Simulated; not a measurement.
**Co$_{2}$Si: single-point calculation (part 1 of 3)**

The run: single-point calculation of Co$_{2}$Si (6 atoms in the cell). Method and program: DFT r2SCAN, scalar-relativistic, plane waves, PAW, spin-polarised.

The structure was made by swapping elements on the sites of another compound; it need not be a known phase. It belongs to a series of runs on one base structure; here: Ni -> Co on all its sites. Figures and captions count atoms from 1; the log counts them from 0 in places.

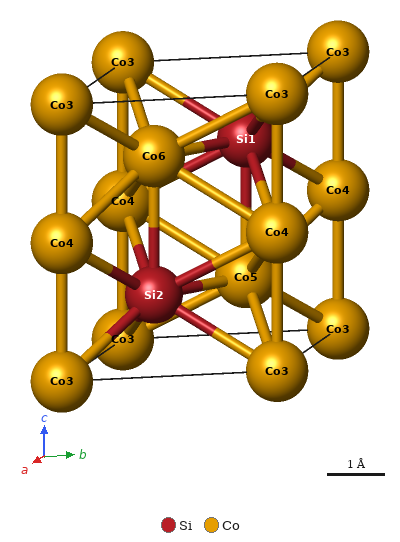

**Figure 1.** The structure (ball-and-stick view of the cell of the calculation, seen slightly off an axis; atoms are numbered from 1 in the order of the input).

Input:
```yaml
crystal:
  lattice:
    - [3.8980505147, 0.0, 0.0]
    - [-1.9490252574, 3.375810771, 0.0]
    - [0.0, 0.0, 4.9631044955]
  atoms:
    - { symbol: Si, position: [0.3333333333, 0.6666666667, 0.75] }
    - { symbol: Si, position: [0.6666666667, 0.3333333333, 0.25] }
    - { symbol: Co, position: [0.0, 0.0, 0.0], spin: 3.0 }
    - { symbol: Co, position: [0.0, 0.0, 0.5], spin: 3.0 }
    - { symbol: Co, position: [0.3333333333, 0.6666666667, 0.25], spin: 3.0 }
    - { symbol: Co, position: [0.6666666667, 0.3333333333, 0.75], spin: 3.0 }
basis:
  ecutwfc: 500
kpoints:
  mp_grid: { grid: [6, 6, 4] }
hamiltonian:
  xc: r2scan
scf:
  occupations: { method: gaussian, width: 0.1 }
  lower_state_search: "off"
output:
  forces: true
  stress: true
  eigenvalues: true
  populations: true
magnetization:
  spin_polarized: true
```

Run on 1 thread of Oxide Virtual Turin-like (Zen 5), 32 GiB of memory available, shared host.

Launch command:
```bash
dft run input.yaml --threads 1 --pin off --max-ram 2560MiB --backend cpu --events-out ev --progress --plain --runs-dir out
```

Output:
```
Engine: dft, x86_64-unknown-linux-gnu
Pseudopotentials: kind: paw
Pseudopotential: Si, paw, valence charge 4, recommended cutoff 500 eV (meta_gga), Si.paw
Pseudopotential: Co, paw, valence charge 17, recommended cutoff 500 eV (meta_gga), Co.paw
Functional definition: r2SCAN
  parameter k0 = 0.174
  parameter k1 = 0.065
  parameter a1 = 4.9479
  exchange = r2scan_x(k0 = k0, k1 = k1, a1 = a1)
  correlation = r2scan_c
Crystal: 6 atoms, lattice volume = 65.310 Å³
Basis set: ecut = 500 eV, 1657 PW (Γ), exchange–correlation on 120×120×160 points (64 copies of the dense FFT grid, shifted against one another)
Bands: 53, of which v1, the nominal top of the filled ones, is band 38 counted from 1 (37 counted from 0)
Symmetry: 24 space group operations
Space group: P63/mmc (ITA 194), of the structure as read, at distance tolerance 4.0e-5 Å
Magnetic group: BNS 194.263 (UNI 1493), of the structure as read, at distance tolerance 4.0e-5 Å
k-points: 21 of 144
Non-local potential: Si, projectors of the file, l = 0: 2, l = 1: 2, l = 2: 2
Non-local potential: Co, projectors of the file, l = 0: 3, l = 1: 2, l = 2: 3, l = 3: 1
PAW form: soft (Blöchl's): semilocal exchange-correlation on the pseudo side does not see the compensation charge
PAW frozen core: Si, regenerated for the run's functional (the file was generated under x = pbe(κ = 0.804, μ = 0.2195149727645171), c = pbe(β = 0.06672455060314922))
PAW frozen core: Co, regenerated for the run's functional (the file was generated under x = pbe(κ = 0.804, μ = 0.2195149727645171), c = pbe(β = 0.06672455060314922))
PAW one-centre angular grid: Si, 302 points (default); XC on 160 Gauss nodes
PAW one-centre angular grid: Co, 590 points (default); XC on 160 Gauss nodes
Initial density: superposition of atomic densities (chi_scale 0.1, normalization cell)
Starting moments: Σ|m| = 12 μB on 4 of 6 sites
Initial wavefunctions: pseudopotential atomic-orbital guess
Functional: x = r2scan, c = r2scan; τ floored in thin density (d = 2e-4 eV/Å³)
```
